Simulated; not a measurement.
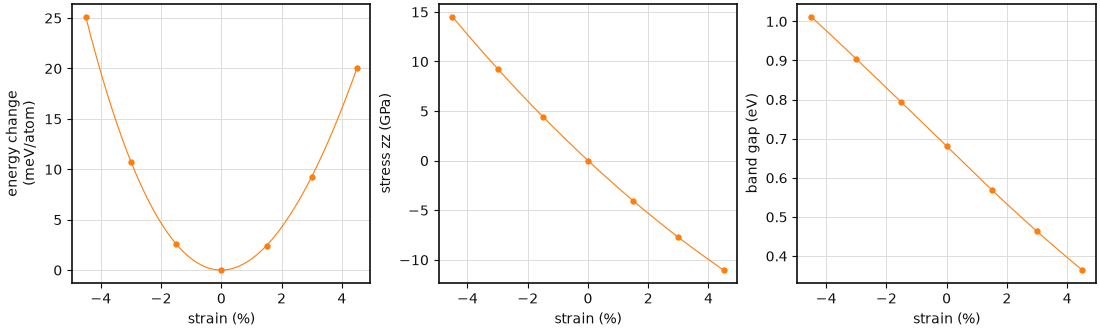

Method: energy, stress and cell of a relaxed crystal along a series of strains, atoms and what the cell freedom names relaxed within the symmetry; stress is positive in compression; plane waves with PAW datasets, Γ-centred k mesh; energies extrapolated to zero smearing. Level: PBE, no spin polarisation.

wave cutoff 420 eV; k mesh 6×6×8; occupations Gaussian; smearing width 0.02 eV; strain kind uniaxial along c; cell freedom lengths a and b free, angles held.

Structure:
```
CELL_PARAMETERS angstrom
4.82719 0.00000 0.00000
0.00000 4.82719 0.00000
0.00000 0.00000 3.23815
ATOMIC_POSITIONS crystal
Sn 0.50000 0.50000 0.50000
Sn 0.00000 0.00000 0.00000
O 0.19342 0.80658 0.50000
O 0.80658 0.19342 0.50000
O 0.30658 0.30658 0.00000
O 0.69342 0.69342 0.00000
```

**Figure.** Energy change, stress zz and band gap against strain for SnO₂, space group P4_2/mnm (No. 136).

The energy rises on both sides of the starting structure, which is therefore a minimum along this path. The energy change is 25.13 meV/atom at strain −4.5 % and 20.00 meV/atom at 4.5 %; the lowest computed point is at strain 0.0 % (0.00 meV/atom). The stress zz falls from 14.52 GPa at strain −4.5 % to −11.04 GPa at 4.5 %, and changes sign near 0.0 %. The band gap stays open and runs from 1.012 eV at strain −4.5 % to 0.364 eV at 4.5 %.

Keep in mind: a crossing between the sampled k points may be missed.

Wall time of the runs with 6 atoms in the input: PBE single point, 4.2 s; PBE cell relaxation (6 runs), 25 to 33 s each. They ran on one thread of AMD EPYC 7R13 (Zen 3). Launch command: `dft run input.yaml --threads 1 --pin off --max-ram 2560MiB --backend cpu --events-out ev --progress --plain --runs-dir out`. This isn't a like-for-like benchmark. The hosts were shared, so the times are rough. The program was a development build.
